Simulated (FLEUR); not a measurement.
**A series of single points on Te**

System: Te (R-3m, 1 atom in the cell).
Method: Kohn-Sham DFT of a periodic cell, PBE, all-electron, no spin polarisation (FLEUR MaX-R8.1 (later development tree)).

The 7 runs differ only in the geometry, by an even scaling of the cell at fixed fractional positions. The structure derives from a Materials Project entry.

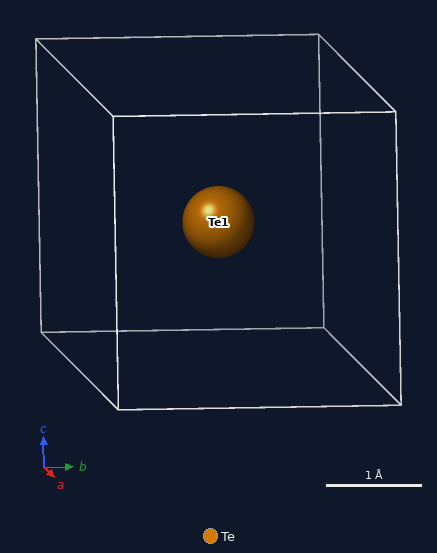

Figure 1. The structure of run 4 (ball-and-stick view of the cell of the calculation, seen slightly off an axis; atoms are numbered from 1 in the order of the input).

## Input of run 4
```
<?xml version="1.0" encoding="UTF-8" standalone="no"?>
<fleurInput fleurInputVersion="0.39">
   <comment>
      Te                                                                                                  
   </comment>
   <calculationSetup>
      <cutoffs Kmax="3.8" Gmax="11.8" GmaxXC="11.8" numbands="0"/>
      <scfLoop itmax="60" minDistance="0.00001" maxIterBroyd="15" imix="Anderson" alpha="0.05" precondParam="0.0" spinf="2.0" sdNocoIR="T"/>
      <coreElectrons ctail="T" frcor="F" kcrel="0" coretail_lmax="0"/>
      <xcFunctional name="pbe" relativisticCorrections="F"/>
      <magnetism jspins="1"/>
      <soc l_soc="F" theta="0.0" phi="0.0" spav="F"/>
      <expertModes spex="0" secvar="F"/>
      <geometryOptimization l_f="T" forcealpha="1.0" forcemix="BFGS" epsdisp="0.0005" epsforce="0.0002"/>
      <ldaU l_linMix="F" mixParam="0.05" spinf="1.0"/>
   </calculationSetup>
   <cell>
      <bzIntegration valenceElectrons="22.0" mode="hist" fermiSmearingEnergy="0.00183747">
         <kPointListSelection listName="default-1"/>
         <!-- k-points included here -->
         <xi:include xmlns:xi="http://www.w3.org/2001/XInclude" href="kpts.xml"> </xi:include>
      </bzIntegration>
      <!-- symmetry operations included here -->
      <xi:include xmlns:xi="http://www.w3.org/2001/XInclude" href="sym.xml"> </xi:include>
      <bulkLattice scale="1.0">
         <bravaisMatrix>
            <row-1>    4.3575276772287808     2.5158197774807038     3.1954393897489628</row-1>
            <row-2>   -4.3575276772287808     2.5158197774807038     3.1954393897489628</row-2>
            <row-3>    0.0000000000000000    -5.0316395549614077     3.1954393897489628</row-3>
         </bravaisMatrix>
      </bulkLattice>
   </cell>
   <atomSpecies>
      <species name="Tellurium (Te)" element="Te" atomicNumber="52">
         <mtSphere radius="2.66" gridPoints="879" logIncrement="0.015"/>
         <atomicCutoffs lmax="11" lnonsphr="8"/>
         <electronConfig flipSpins="F">
            <coreConfig>(1s1/2) (2s1/2) (2p1/2) (2p3/2) (3s1/2) (3p1/2) (3p3/2) (4s1/2) (3d3/2) (3d5/2)</coreConfig>
            <valenceConfig>(4p1/2) (4p3/2) (5s1/2) (4d3/2) (4d5/2) (5p1/2) (5p3/2)</valenceConfig>
            <stateOccupation state="(5p1/2)" spinUp="0.666667" spinDown="0.666667"/>
            <stateOccupation state="(5p3/2)" spinUp="1.333333" spinDown="1.333333"/>
         </electronConfig>
         <energyParameters s="5" p="5" d="5" f="4"/>
         <lo type="SCLO" l="1" n="4" eDeriv="0"/>
         <lo type="SCLO" l="1" n="4" eDeriv="1"/>
         <lo type="SCLO" l="2" n="4" eDeriv="0"/>
         <lo type="SCLO" l="2" n="4" eDeriv="1"/>
         <lo type="SCLO" l="0" n="5" eDeriv="2"/>
         <lo type="SCLO" l="3" n="4" eDeriv="2"/>
      </species>
   </atomSpecies>
   <atomGroups>
      <atomGroup species="Tellurium (Te)">
         <relPos label="                   1">1.000/2.000 1.000/2.000 1.000/2.000</relPos>
         <force calculate="T" relaxXYZ="TTT"/>
      </atomGroup>
   </atomGroups>
   <output dos="F" band="F" slice="F">
      <checks vchk="F" cdinf="F"/>
      <bandDOS minEnergy="-.5*Htr" maxEnergy="0.5*Htr" sigma="0.015" storeEVData="T"/>
      <vacuumDOS vacdos="F" integ="F" star="F" nstars="0" locx1="0.0" locy1="0.0" locx2="0.0" locy2="0.0" nstm="0" tworkf="0.0"/>
      <unfoldingBand unfoldBand="F" supercellX="1" supercellY="1" supercellZ="1"/>
      <plotting iplot="0" polar="F">
         <plot TwoD="T" vec1="  1.0  0.0  0.0" vec2="  0.0  1.0  0.0" vec3="  0.0  0.0  1.0" zero="  0.0  0.0  0.0" file="plot"/>
      </plotting>
      <chargeDensitySlicing numkpt="0" minEigenval="0.0" maxEigenval="0.0" nnne="0" pallst="F"/>
      <specialOutput eonly="F"/>
      <moessbauerParams electricFieldGradient="T" isomerShift="T" coreHyperfine="T" valenceHyperfine="T"/>
      <magneticCircularDichroism mcd="F" energyLo="-10.0" energyUp="0.0"/>
   </output>
  <!-- We include the file relax.xml here to enable relaxations (see documentation) -->
  <xi:include xmlns:xi="http://www.w3.org/2001/XInclude" href="relax.xml"> <xi:fallback/> </xi:include>
</fleurInput>
```

Command:
```bash
inpgen -f crystal.txt -profile fastHighL; fleur_MPI
```

Lattice vectors (Å) and fractional positions of run 4:
```
   2.305904    1.331314    1.690954
  -2.305904    1.331314    1.690954
   0.000000   -2.662629    1.690954
Te  0.500000  0.500000  0.500000
```

Run 2 has the same physical settings and fractional positions; its lattice vectors (Å) are:
```
   2.274740    1.313322    1.668100
  -2.274740    1.313322    1.668100
   0.000000   -2.626643    1.668100
```

## Results, with one run withheld

```tsv
run	volume per atom (Å³)	free energy per atom, from the lowest run given (meV)
1	29.277	66.30
2	29.900	?
3	30.523	24.33
4	31.146	11.56
5	31.769	3.64
6	32.392	0.00
7	33.015	0.25
```

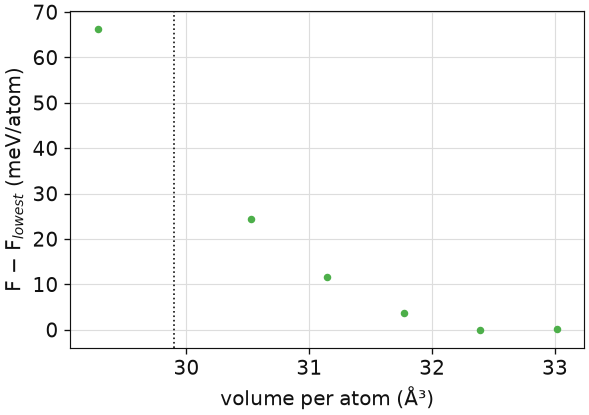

Figure 2. Free energy per atom of the runs given; the dotted line marks run 2.

Fit the runs given and predict run 2.

A cubic polynomial in V^(−2/3) (the Birch–Murnaghan form), fitted to the 6 runs given, misses them by at most 0.02 meV per atom. With x = V^(−2/3) − 0.10066 Å⁻², it reads F = 9.0121 + 6742.2 x + 1.2205e+06 x² + 2.2682e+06 x³ (meV per atom). At run 2 it gives 42.36 meV per atom, and the run itself gives 42.36. The fit has its minimum at 32.658 Å³ per atom, where V d²F/dV² gives 50.2 GPa. Cell shape and fractional positions are held, so this is the stiffness under even scaling; the relaxed bulk modulus wasn't computed.

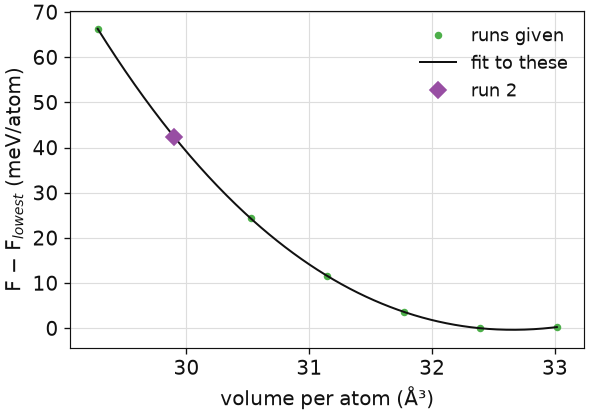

Figure 3. The fit and the withheld run.

## Output (run 2)
```
Welcome to FLEUR        (www.flapw.de)
      MaX-Release 8.1          (www.max-centre.eu)

 ========== k-point set info ==========
 Selected k-point list: default-1
 k-point list type: mesh
 9 x 9 x 9
 Number of k points: 85

 ------------Calculation Setup---------------------------
 Number of MPI-tasks      :            1
 Number of PE/node        :            1
 Number of OMP-threads    :            1
 Most efficient MPI parallelization for:
           1           5          17          85
 Additional eigenvalue parallelization possible
 Number of basis functions:          237
 Approximate size of matrices (H+S) per k-point:         0.001 GB
 --------------------------------------------------------

 Iteration:     1   Distance:       4.93593546 me/bohr^3

 Iteration:     2   Distance:       4.64253597 me/bohr^3

 Iteration:     3   Distance:       0.99377347 me/bohr^3

 Iteration:     4   Distance:       0.12020054 me/bohr^3

 Iteration:     5   Distance:       0.10205617 me/bohr^3

 Iteration:     6   Distance:       0.00942712 me/bohr^3

 Iteration:     7   Distance:       0.00344117 me/bohr^3

 Iteration:     8   Distance:       0.00081102 me/bohr^3

 Iteration:     9   Distance:       0.00008778 me/bohr^3

 Iteration:    10   Distance:       0.00007901 me/bohr^3

 Iteration:    11   Distance:       0.00000770 me/bohr^3

 ********************************************************************
 Run finished successfully
 Stop message:
   all done
 ********************************************************************
```

Wall time of the runs: PBE equation of state (6 runs), 19 to 21 s each; PBE single point, 42 s. They ran on one thread of Intel Xeon Platinum 8488C (Sapphire Rapids). Each time covers all that its run computed. The hosts were shared with other jobs.
